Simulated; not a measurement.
Molecular dynamics of CaRh$_{2}$B$_{2}$ (part 1 of 2)

CaRh$_{2}$B$_{2}$ (10 atoms in the cell), computed with DFT, PBE, plane waves, PAW, no spin polarisation.

The structure derives from an entry of the Crystallography Open Database. Some settings of this run were made unusual or wrong on purpose.

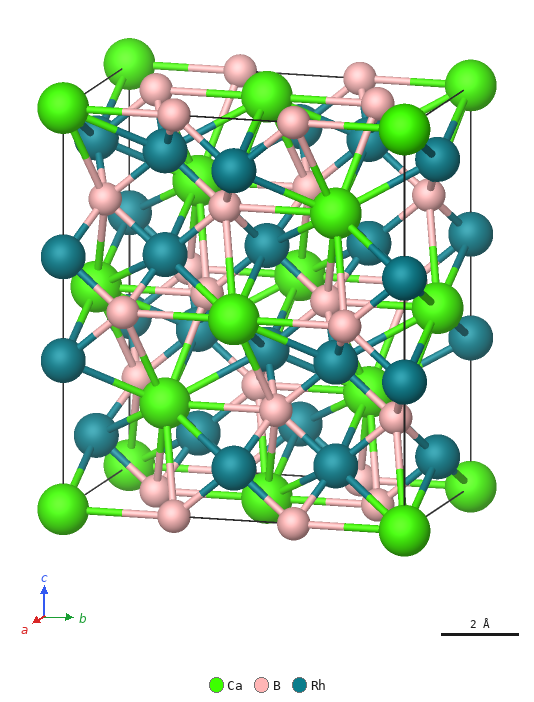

*The input geometry (ball-and-stick view of the cell 4 times as large as that of the calculation, set on its symmetry axes, seen slightly off an axis).*

## Input
```yaml
crystal:
  lattice:
    - [0.0, 4.681705, 2.954946]
    - [0.0, -4.681705, 2.954946]
    - [5.373827, 0.0, -2.954946]
  atoms:
    - { symbol: Ca, position: [0.0, 0.0, 0.0] }
    - { symbol: Ca, position: [0.75, 0.25, 0.5] }
    - { symbol: B, position: [0.3245, 0.6755, 0.0] }
    - { symbol: B, position: [0.6755, 0.3245, 0.0] }
    - { symbol: B, position: [0.4255, 0.5745, 0.5] }
    - { symbol: B, position: [0.0745, 0.9255, 0.5] }
    - { symbol: Rh, position: [0.3707, 0.3707, 0.7414] }
    - { symbol: Rh, position: [0.6293, 0.6293, 0.2586] }
    - { symbol: Rh, position: [0.3793, 0.8793, 0.7586] }
    - { symbol: Rh, position: [0.1207, 0.6207, 0.2414] }
kpoints:
  mp_grid: { grid: [3, 3, 3] }
magnetization:
  spin_polarized: false
scf:
  occupations: { method: fermi_dirac, width: 0.05 }
  max_iter: 50
hamiltonian:
  pseudopotentials: { kind: paw }
  xc: pbe
basis:
  ecutwfc: 420
  ecutrho_ratio: 1
md:
  timestep: 2.0
  n_steps: 8
  ensemble: nve
  temperature: 100.0
  initial_velocities: maxwell_boltzmann
  seed: 864394
```

Launched with:
```bash
dft run input.yaml --threads 2 --pin off --max-ram 2560MiB --backend cpu --events-out ev --progress --plain --runs-dir out
```

## What the program printed
```
Warning: md: disabling space-group detection — thermal motion breaks the input geometry's symmetry, so no spatial operation reduces the k-mesh or symmetrises the density; time reversal is kept, so that k and −k are solved as one point where they differ and the mesh holds both, and exact exchange and, on two spinor components, a DFT+U term hold to it where the run has them: on two components no moment then forms, and a state that bears one, which a typed moment (crystal.atoms[].spin; refused beside efield: under a hybrid functional) reaches, can lie lower, under hf by electronvolts; crystal.symmetry.detect: false (a key that needs symmetry detection or time reversal refuses this as the deck is read) with time_reversal: false beside it drops time reversal too
Warning: basis.ecutrho_ratio = 1 (ecutrho = 420 eV) is below the records' recommended 1680 eV
settings of this run that can trade accuracy for cost: basis.ecutrho_ratio < 4. Do not mix this run's numbers with those of runs without the same settings; the input reference describes each key
Engine: dft, aarch64-unknown-linux-gnu
Pseudopotentials: kind: paw
Pseudopotential: Ca, paw, valence charge 10, recommended cutoff 420 eV (normal), Ca.paw
Pseudopotential: B, paw, valence charge 3, recommended cutoff 420 eV (normal), B.paw
Pseudopotential: Rh, paw, valence charge 17, recommended cutoff 420 eV (normal), Rh.paw
Functional definition: PBE
  parameter kappa = 0.804
  parameter beta = 0.06672455060314922
  exchange = pbe_x(kappa = kappa, mu = beta*pi^2/3)
  correlation = pbe_c(beta = beta)
Crystal: 10 atoms, lattice volume = 148.685 Å³
Basis set: ecut = 420 eV, 2903 PW (Γ), exchange–correlation on 60×60×64 points (8 copies of the dense FFT grid, shifted against one another)
Bands: 60, of which v1, the nominal top of the filled ones, is band 50 counted from 1 (49 counted from 0)
Symmetry: 1 space group operations
k-points: 14 of 27 (time reversal used)
Non-local potential: Ca, projectors of the file, l = 0: 3, l = 1: 2, l = 2: 2
Non-local potential: B, projectors of the file, l = 0: 2, l = 1: 2, l = 2: 1
Non-local potential: Rh, projectors of the file, l = 0: 3, l = 1: 2, l = 2: 2, l = 3: 1
PAW form: soft (Blöchl's): semilocal exchange-correlation on the pseudo side does not see the compensation charge
PAW one-centre angular grid: Ca, 110 points (default); XC on 64 Gauss nodes
PAW one-centre angular grid: B, 110 points (default); XC on 64 Gauss nodes
PAW one-centre angular grid: Rh, 590 points (default); XC on 64 Gauss nodes
Initial density: superposition of atomic densities (neutral atoms: chi_scale 0, normalization atom), corrected by the library's trained network
Initial wavefunctions: pseudopotential atomic-orbital guess
Functional: x = pbe(κ = 0.804, μ = 0.2195149727645171), c = pbe(β = 0.06672455060314922)
SCF iter   1: F=—  HF=-29875.556983 eV  |F-HF|=—  |Δ(HF+E_count)|=         —  Δρ=5.03e-3  dr2=7.99e-3  ethr=1.77e-3  ⟨swp⟩=9.1  Hψ=3651  notcnv=0  defer=4
preconditioner: auto → Kerker (q_TF=auto, 2.554 Å⁻¹)  [metal: Δε(μ)=0.058 eV  Ē_g=9.625 eV  σ=0.050 eV  W_gap=0.27  n_scr=44 (ndim 8)  ℏωp=24.4 eV  f_vac=0.000  D(μ)=3.22/eV (n_scr^D=16)]
SCF iter   2: F=—  HF=-29875.566540 eV  |F-HF|=—  |Δ(HF+E_count)|=   9.56e-3  Δρ=3.10e-3  dr2=4.16e-3  ethr=7.99e-6  ⟨swp⟩=2.1  Hψ=1684  notcnv=0  defer=11
SCF iter   3: F=—  HF=-29875.570925 eV  |F-HF|=—  |Δ(HF+E_count)|=   4.38e-3  Δρ=6.82e-4  dr2=5.68e-4  ethr=4.16e-6  ⟨swp⟩=2.0  Hψ=1505  notcnv=0  defer=11
SCF iter   4: F=—  HF=-29875.571151 eV  |F-HF|=—  |Δ(HF+E_count)|=   2.27e-4  Δρ=2.88e-4  dr2=2.40e-4  ethr=5.68e-7  ⟨swp⟩=2.6  Hψ=1436  notcnv=0  defer=11
SCF iter   5: F=—  HF=-29875.571155 eV  |F-HF|=—  |Δ(HF+E_count)|=   3.35e-6  Δρ=8.29e-5  dr2=2.85e-5  ethr=2.40e-7  ⟨swp⟩=2.0  Hψ=1017  notcnv=0  defer=11
SCF iter   6: F=—  HF=-29875.570912 eV  |F-HF|=—  |Δ(HF+E_count)|=   2.43e-4  Δρ=2.44e-5  dr2=5.70e-7  ethr=2.85e-8  ⟨swp⟩=2.0  Hψ=1282  notcnv=0  defer=11
SCF iter   7: F=-29875.570913 eV  HF=-29875.570913 eV  |F-HF|=1.05e-8  |Δ(HF+E_count)|=   5.87e-7  Δρ=5.52e-6  dr2=5.93e-8  ethr=1.00e-10  ⟨swp⟩=4.0  Hψ=3005  notcnv=0
SCF 1 converged in 7 iterations: F = -29875.570913 eV  dr2 = 5.93e-8
  greatest PAW one-centre occupation: 1.000 electrons in one spin orbital (limit 2), on the Rh atom at site 9 (counted from 0), in its partial waves of l = 0
md step     0: t =     0.00 fs  T =   100.0 K  F+E_penalty+E_count = -29875.57091269 eV  E_kin = 0.116334 eV  conserved = -29875.45457869 eV  (7 SCF iters)
Initial density: handed on by an earlier stage of this run
Initial wavefunctions: those handed on with the density
iter 1 solved again at ethr=1.39e-6 eV; its pass at ethr=3.10e-3 eV (dr2=1.39e-3 eV) is discarded
SCF iter   1: F=—  HF=-29875.568458 eV  |F-HF|=—  |Δ(HF+E_count)|=         —  Δρ=9.63e-4  dr2=1.54e-3  ethr=1.39e-6  ⟨swp⟩=2.4  Hψ=3387  notcnv=0
preconditioner: auto → Kerker (q_TF=auto, 2.554 Å⁻¹)  [metal: Δε(μ)=0.055 eV  Ē_g=9.625 eV  σ=0.050 eV  W_gap=0.26  n_scr=44 (ndim 8)  ℏωp=24.4 eV  f_vac=0.002  D(μ)=3.21/eV (n_scr^D=16)]
SCF iter   2: F=—  HF=-29875.568206 eV  |F-HF|=—  |Δ(HF+E_count)|=   2.52e-4  Δρ=5.19e-4  dr2=5.39e-4  ethr=1.39e-6  ⟨swp⟩=1.0  Hψ=840  notcnv=0
SCF iter   3: F=—  HF=-29875.568070 eV  |F-HF|=—  |Δ(HF+E_count)|=   1.36e-4  Δρ=1.06e-4  dr2=2.77e-5  ethr=5.39e-7  ⟨swp⟩=2.1  Hψ=1205  notcnv=0
SCF iter   4: F=—  HF=-29875.567829 eV  |F-HF|=—  |Δ(HF+E_count)|=   2.41e-4  Δρ=4.05e-5  dr2=5.45e-6  ethr=2.77e-8  ⟨swp⟩=2.0  Hψ=1323  notcnv=0
SCF iter   5: F=—  HF=-29875.567829 eV  |F-HF|=—  |Δ(HF+E_count)|=   2.06e-7  Δρ=2.01e-5  dr2=1.23e-6  ethr=5.45e-9  ⟨swp⟩=2.3  Hψ=1323  notcnv=0
SCF iter   6: F=—  HF=-29875.567829 eV  |F-HF|=—  |Δ(HF+E_count)|=   1.36e-7  Δρ=1.08e-5  dr2=1.58e-7  ethr=1.23e-9  ⟨swp⟩=2.2  Hψ=1320  notcnv=0
SCF iter   7: F=-29875.567829 eV  HF=-29875.567829 eV  |F-HF|=5.38e-10  |Δ(HF+E_count)|=  4.95e-10  Δρ=2.82e-6  dr2=1.78e-8  ethr=1.00e-10  ⟨swp⟩=4.0  Hψ=2566  notcnv=0
SCF 2 converged in 7 iterations: F = -29875.567829 eV  dr2 = 1.78e-8
  greatest PAW one-centre occupation: 1.000 electrons in one spin orbital (limit 2), on the Rh atom at site 6 (counted from 0), in its partial waves of l = 0
md step     1: t =     2.00 fs  T =    97.4 K  F+E_penalty+E_count = -29875.56782873 eV  E_kin = 0.113278 eV  conserved = -29875.45455033 eV  (7 SCF iters)
[... from here on the SCF iterations and repeated set-up lines of each step are left out, up to the last step ...]
SCF 3 converged in 7 iterations: F = -29875.561892 eV  dr2 = 1.68e-8
md step     2: t =     4.00 fs  T =    92.3 K  F+E_penalty+E_count = -29875.56189192 eV  E_kin = 0.107391 eV  conserved = -29875.45450130 eV  (7 SCF iters)
SCF 4 converged in 7 iterations: F = -29875.553866 eV  dr2 = 1.54e-8
md step     3: t =     6.00 fs  T =    85.5 K  F+E_penalty+E_count = -29875.55386627 eV  E_kin = 0.099426 eV  conserved = -29875.45444024 eV  (7 SCF iters)
SCF 5 converged in 7 iterations: F = -29875.544710 eV  dr2 = 1.35e-8
md step     4: t =     8.00 fs  T =    77.6 K  F+E_penalty+E_count = -29875.54470969 eV  E_kin = 0.090333 eV  conserved = -29875.45437706 eV  (7 SCF iters)
SCF 6 converged in 7 iterations: F = -29875.535417 eV  dr2 = 1.14e-8
md step     5: t =    10.00 fs  T =    69.7 K  F+E_penalty+E_count = -29875.53541657 eV  E_kin = 0.081095 eV  conserved = -29875.45432148 eV  (7 SCF iters)
SCF 7 converged in 7 iterations: F = -29875.526863 eV  dr2 = 9.61e-9
md step     6: t =    12.00 fs  T =    62.4 K  F+E_penalty+E_count = -29875.52686346 eV  E_kin = 0.072582 eV  conserved = -29875.45428125 eV  (7 SCF iters)
SCF 8 converged in 6 iterations: F = -29875.519685 eV  dr2 = 8.62e-8
md step     7: t =    14.00 fs  T =    56.2 K  F+E_penalty+E_count = -29875.51968519 eV  E_kin = 0.065424 eV  conserved = -29875.45426154 eV  (6 SCF iters)
iter 1 solved again at ethr=4.33e-7 eV; its pass at ethr=3.10e-3 eV (dr2=4.33e-4 eV) is discarded
SCF iter   1: F=—  HF=-29875.514563 eV  |F-HF|=—  |Δ(HF+E_count)|=         —  Δρ=5.80e-4  dr2=4.73e-4  ethr=4.33e-7  ⟨swp⟩=2.1  Hψ=3336  notcnv=0
preconditioner: auto → Kerker (q_TF=auto, 2.554 Å⁻¹)  [metal: Δε(μ)=0.055 eV  Ē_g=9.617 eV  σ=0.050 eV  W_gap=0.26  n_scr=44 (ndim 8)  ℏωp=24.4 eV  f_vac=0.002  D(μ)=3.19/eV (n_scr^D=16)]
SCF iter   2: F=—  HF=-29875.514489 eV  |F-HF|=—  |Δ(HF+E_count)|=   7.32e-5  Δρ=3.06e-4  dr2=1.71e-4  ethr=4.33e-7  ⟨swp⟩=1.0  Hψ=840  notcnv=0
SCF iter   3: F=—  HF=-29875.514457 eV  |F-HF|=—  |Δ(HF+E_count)|=   3.25e-5  Δρ=7.79e-5  dr2=1.34e-5  ethr=1.71e-7  ⟨swp⟩=2.5  Hψ=1282  notcnv=0
SCF iter   4: F=—  HF=-29875.514202 eV  |F-HF|=—  |Δ(HF+E_count)|=   2.55e-4  Δρ=3.56e-5  dr2=2.21e-6  ethr=1.34e-8  ⟨swp⟩=2.0  Hψ=1543  notcnv=0
SCF iter   5: F=—  HF=-29875.514202 eV  |F-HF|=—  |Δ(HF+E_count)|=   2.04e-7  Δρ=1.41e-5  dr2=5.47e-7  ethr=2.21e-9  ⟨swp⟩=2.4  Hψ=1321  notcnv=0
SCF iter   6: F=-29875.514202 eV  HF=-29875.514202 eV  |F-HF|=1.78e-8  |Δ(HF+E_count)|=   3.07e-8  Δρ=8.01e-6  dr2=7.55e-8  ethr=1.00e-10  ⟨swp⟩=3.0  Hψ=3163  notcnv=0
SCF 9 converged in 6 iterations: F = -29875.514202 eV  dr2 = 7.55e-8
md step     8: t =    16.00 fs  T =    51.5 K  F+E_penalty+E_count = -29875.51420215 eV  E_kin = 0.059939 eV  conserved = -29875.45426309 eV  (6 SCF iters)
```

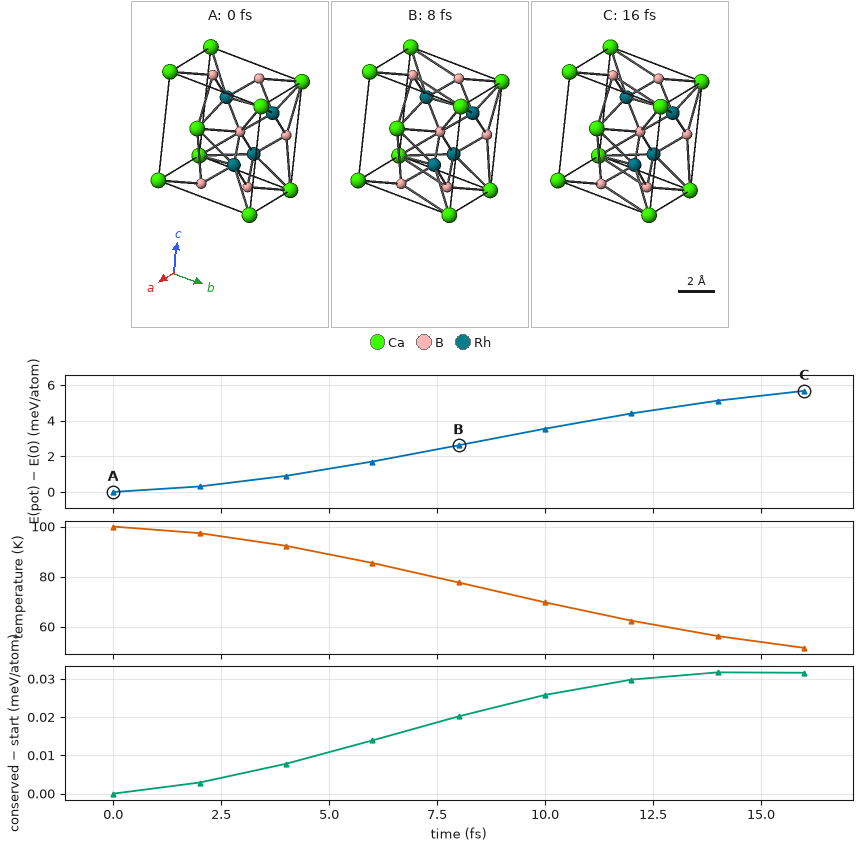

*Frames of the molecular dynamics (ball-and-stick, reduced simulation cell, seen slightly off an axis) above the curves, on which the letters mark them.*

The trajectory kept here has 9 frames over 16 fs. The temperature starts at 100 K, ranges from 52 to 100 K and averages 64 K over the second half. The potential energy ends 5.7 meV/atom above its first value. The conserved quantity stays within 0.032 meV/atom. With the common drift removed, the root-mean-square displacement is 0.04 Å, and B6 has moved furthest (0.06 Å).

```
SCF converged after 6 iterations
Free energy (F): -29875.514202 eV
Harris-Foulkes:  -29875.514202 eV  (|F-HF|=1.78e-8)
Internal energy: -29875.489040 eV  (E = F + TS)
E sigma→0 (E₀):  -29875.501621 eV
Entropy (-TS):   -0.025162 eV (-2.516 meV/atom)
Fermi energy:    12.777890 eV
--- Per-component energies (eV) ---
  E_band       = -1086.943492
  E_kinetic    = 3030.554436
  E_local      = -11153.304662  (includes V_loc(G=0)·N_el)
  E_nonlocal   = 1590.093997
  E_hartree    = 4137.385170
  E_xc         = -1289.597533
  E_vxc        = -1607.859974  (∫ρ·V_xc dr)
  E_paw        = -16376.948652  (= ΣΔE_a)
  E_vpaw       = -1220.794273  (= ΣTr[D̂ρ^β])
  E_aug_tail   = -0.407327  (compensation charges beyond the density's cutoff)
  E_ewald      = -9813.264469
  E_smearing   = -0.025162  (= −TS)
  E_closure    = -0.000000  (closes the sum)
  Σ components = -29875.514202   (vs F -29875.514202, Δ=0.00e0)
```

Time and hardware: the run behind this (10 atoms in its input) took 47 s on 2 threads (processor not recorded). The program was a development build.
